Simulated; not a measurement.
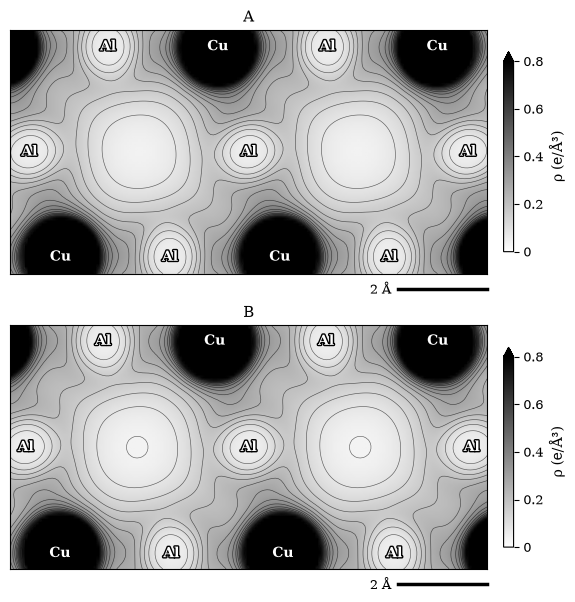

Al2Cu. The valence pseudo-density of two cells that differ in size and shape, on the (111) plane of each (indices in the axes of the calculation cell), at one length scale and on one colour scale: B has 15.7 Å³ an atom and A 14.8.

Method: DFT LDA, scalar-relativistic, plane waves, PAW.

The larger cell:

```
CELL_PARAMETERS angstrom
4.13660 0.00000 0.00000
0.00000 4.13660 0.00000
0.00000 0.00000 2.74610
ATOMIC_POSITIONS crystal
Al 0.50000 0.00000 0.50000
Al 0.00000 0.50000 0.50000
Cu 0.00000 0.00000 0.00000
```

The smaller cell: a = 4.137 Å, b = 4.137 Å, c = 2.596 Å, α = 90.00°, β = 90.00°, γ = 90.00°.

### What changes from the larger cell to the smaller?

From the larger cell to the smaller, the shortest Al–Cu contact goes from 2.48 to 2.44 Å, and the density at its midpoint from 0.31 to 0.34 e/Å³; the pressure goes from −1.5 to 6 GPa.

PAW datasets: the set soft_1.

Two timed runs behind this (LDA single point; inputs of 3 atoms) took 14 s of wall time each, on 2 threads of Arm Neoverse N1. The hosts were shared, so the times are rough. The program was a development build.
